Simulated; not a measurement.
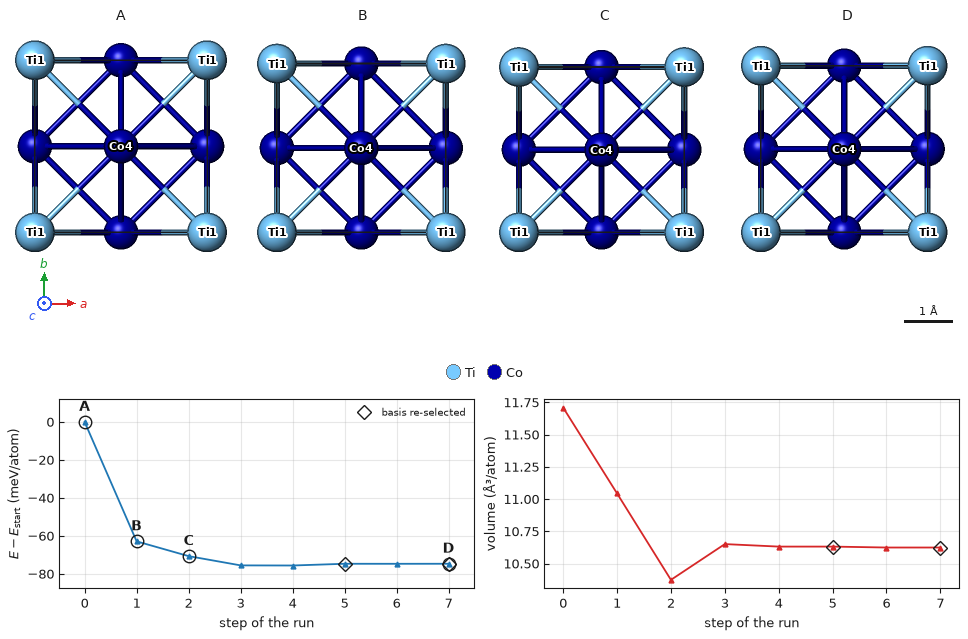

Frames of a relaxation of a crystal of TiCo$_{3}$ (set up in Pm-3m), marked on the history of the run. A ball-and-stick model of the cell of the calculation, seen along the c axis.

Case: relaxed again under DFT LDA, scalar-relativistic, plane waves, PAW.

Computed with DFT LDA, scalar-relativistic, plane waves, PAW. (plane-wave cutoff 420 eV; k-point mesh 12 × 12 × 12; occupations gaussian; smearing width 0.1 eV; collinear spin; cell and atoms relaxed; force threshold 0.005 eV/Å; at most 50 steps)

Q: What happens along the run?

A: The energy falls by 74.7 meV per atom in 5 accepted moves (7 points after the start). All forces vanish by symmetry, so only the cell relaxes. The pressure goes from −16.97 to 0.00 GPa. The SCF was repeated twice at an unchanged geometry on a basis and grid sized afresh for the cell, which shifted the energy by 0.9 meV per atom at most. No atom moves by more than 0.005 Å relative to the cell. Cell: a = b = c 3.605 → 3.490 Å (−3.2 %). Volume −9.3 %. Some distances before and after: Co–Ti 2.549 → 2.468 Å, Co–Co 2.549 → 2.468 Å. The space group stays Pm-3m (No. 221). The program noted that the starting moments weren't kept. Energy changes below include the shifts from bases selected anew. From step 0 to 1: volume −5.7 %, energy −62.9 meV per atom. From step 1 to 2: volume −6.1 %, energy −7.8 meV per atom. From step 2 to 7: volume +2.4 %, energy −4.0 meV per atom.

| step | E − E(0), meV/atom | pressure, GPa | volume, Å³/atom | note |
| --- | --- | --- | --- | --- |
| 0 | 0.00 | -16.97 | 11.710 |  |
| 1 | -62.87 | -9.03 | 11.045 |  |
| 2 | -70.64 | 6.79 | 10.374 |  |
| 3 | -75.52 | -0.47 | 10.652 |  |
| 4 | -75.58 | 0.01 | 10.632 |  |
| 5 | -74.67 | -0.18 | 10.632 | same geometry, new basis |
| 6 | -74.68 | 0.00 | 10.625 |  |
| 7 | -74.66 | 0.00 | 10.625 | same geometry, new basis |

Run time: the LDA cell relaxation behind this (4 atoms in its input) needed 3.6 min (wall time) on one thread of AMD EPYC 7R43 (Zen 3). The command was `dft run input.yaml --threads 1 --pin off --max-ram 2560MiB --backend cpu --events-out ev --progress --plain --runs-dir out`. The host was shared, so the time is rough. The program was a development build.
